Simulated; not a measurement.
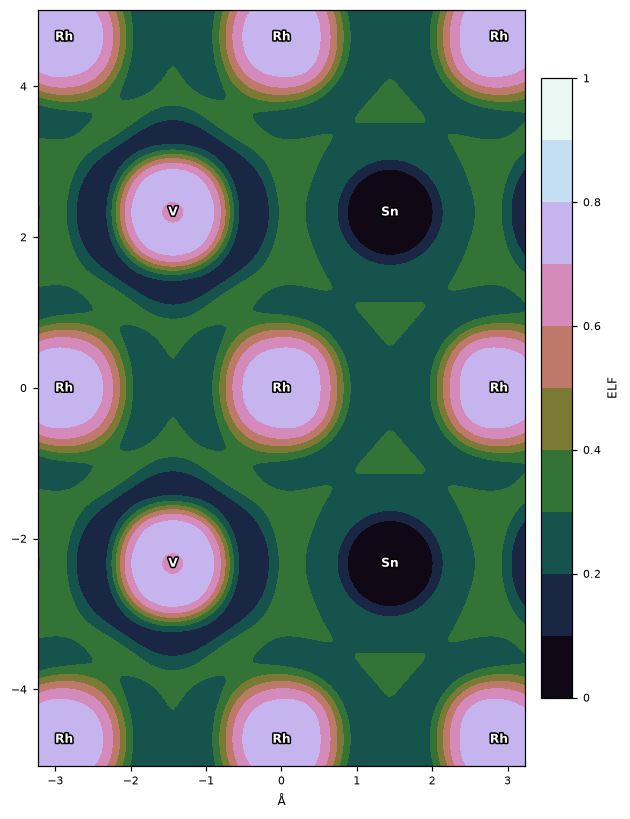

Figure 1: VSnRh$_{2}$. ELF on the (101) plane of the calculation cell.

Space group I4/mmm; computed without spin polarisation.

The calculation used DFT, PAW plane waves, PBE.

In a PAW calculation such maps are meaningful between the atoms, not at the nuclei.

```yaml
crystal:
  lattice:
    - [5.76910, 0.00000, 0.00000]
    - [0.00000, 5.76910, 0.00000]
    - [0.00000, 0.00000, 7.32159]
  atoms:
    - { symbol: Rh, position: [0.00000, 0.50000, 0.00000] }
    - { symbol: Rh, position: [0.00000, 0.50000, 0.50000] }
    - { symbol: Rh, position: [0.50000, 0.00000, 0.00000] }
    - { symbol: Rh, position: [0.50000, 0.00000, 0.50000] }
    - { symbol: Sn, position: [0.25000, 0.25000, 0.25000] }
    - { symbol: Sn, position: [0.25000, 0.75000, 0.75000] }
    - { symbol: Sn, position: [0.75000, 0.75000, 0.25000] }
    - { symbol: Sn, position: [0.75000, 0.25000, 0.75000] }
    - { symbol: V, position: [0.25000, 0.25000, 0.75000] }
    - { symbol: V, position: [0.25000, 0.75000, 0.25000] }
    - { symbol: V, position: [0.75000, 0.75000, 0.75000] }
    - { symbol: V, position: [0.75000, 0.25000, 0.25000] }
    - { symbol: Rh, position: [0.00000, 0.00000, 0.00000] }
    - { symbol: Rh, position: [0.50000, 0.50000, 0.50000] }
    - { symbol: Rh, position: [0.50000, 0.50000, 0.00000] }
    - { symbol: Rh, position: [0.00000, 0.00000, 0.50000] }
```

### Describe what can be read from this map.

- The section cuts through Rh, Sn and V sites.
- Sn–Rh (2.74 Å): the ELF is about 0.30 at the midpoint; no shared electron pair shows on this line.
- V–Rh (2.74 Å): the ELF is about 0.35 at the midpoint.
- Rh–Rh (2.88 Å): the ELF is about 0.30 at the midpoint (no shared electron pair shows on this line).
- V–Sn (2.88 Å): the ELF is about 0.30 at the midpoint.
- The features right at Rh and V lie inside the PAW spheres, where the map follows smoothed inner orbitals and isn't to be read closely.

Run time: the run behind this (16 atoms in its input) took 2.7 min (wall time) on one thread (processor not recorded). The program was a development build.
